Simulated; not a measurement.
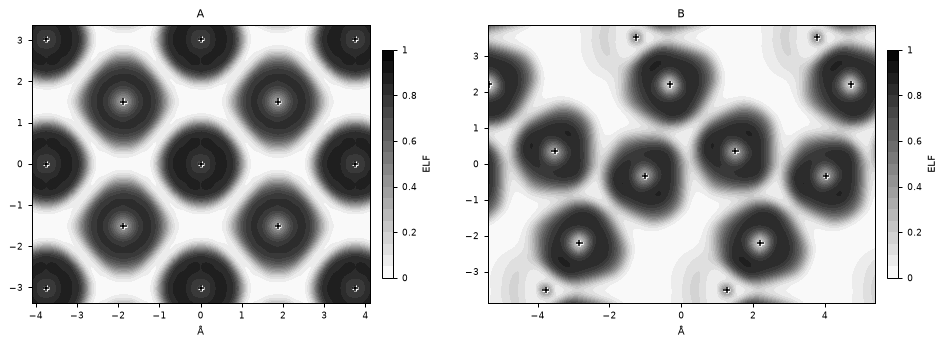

The electron localisation function of 2 systems, each on a plane through atoms (crosses mark nuclei in the plane).

These are results of an electronic-structure code, DFT LDA, scalar-relativistic, plane waves, PAW, not measurements.

System 1: SiO2, the (011̄) plane of the conventional cell. Space group P3₁21; a cell that goes back to a database of computed crystals (as listed there, or changed since), not necessarily the ambient phase; computed pressure about −4 GPa in this cell.

```cif
data_structure
_symmetry_space_group_name_H-M 'P 1'
_symmetry_Int_Tables_number 1
_cell_length_a 5.0387
_cell_length_b 5.0387
_cell_length_c 5.5249
_cell_angle_alpha 90.000
_cell_angle_beta 90.000
_cell_angle_gamma 120.000
_cell_volume 121.48
loop_
_atom_site_label
_atom_site_type_symbol
_atom_site_fract_x
_atom_site_fract_y
_atom_site_fract_z
_atom_site_occupancy
Si1 Si 0.00000 0.48410 0.16667 1
Si2 Si 0.51590 0.51590 0.50000 1
Si3 Si 0.48410 0.00000 0.83333 1
O1 O 0.58439 0.82593 0.63930 1
O2 O 0.82593 0.58439 0.36070 1
O3 O 0.75846 0.17407 0.02737 1
O4 O 0.41561 0.24154 0.69403 1
O5 O 0.24154 0.41561 0.30597 1
O6 O 0.17407 0.75846 0.97263 1
```

System 2: CaF2, the (001) plane of the conventional cell. Space group Pm; a structure from a database of computed crystals, not necessarily the ambient phase; changed on purpose from its base cell (atom 2 (F) moved by (-0.225, -0.225) A along x and y); not relaxed (largest force 1.3 eV/Å); computed pressure about −6 GPa in this cell.

Q: Match each panel to its system.

A: Panel A is system 2, CaF2: the plane holds Ca and F. Ca–F (2.41 Å): the ELF is about 0.05 at the midpoint: an ionic contact with no shared pair. Panel B is system 1, SiO2: the plane holds Si and O. Si–O (1.62 Å): the ELF peaks at about 0.85 between the atoms: a short, strongly polar bond.

Of two timed runs behind this (LDA single point; inputs of 3 to 9 atoms), the shorter needed 19 s of wall time and the longer 30 s, on 1 to 2 threads of AMD EPYC (Zen 3). Launch command of the longer: `dft run input.yaml --threads 1 --pin off --max-ram 2560MiB --backend cpu --events-out ev --progress --plain --runs-dir out`. The hosts were shared, and the program was a development build.
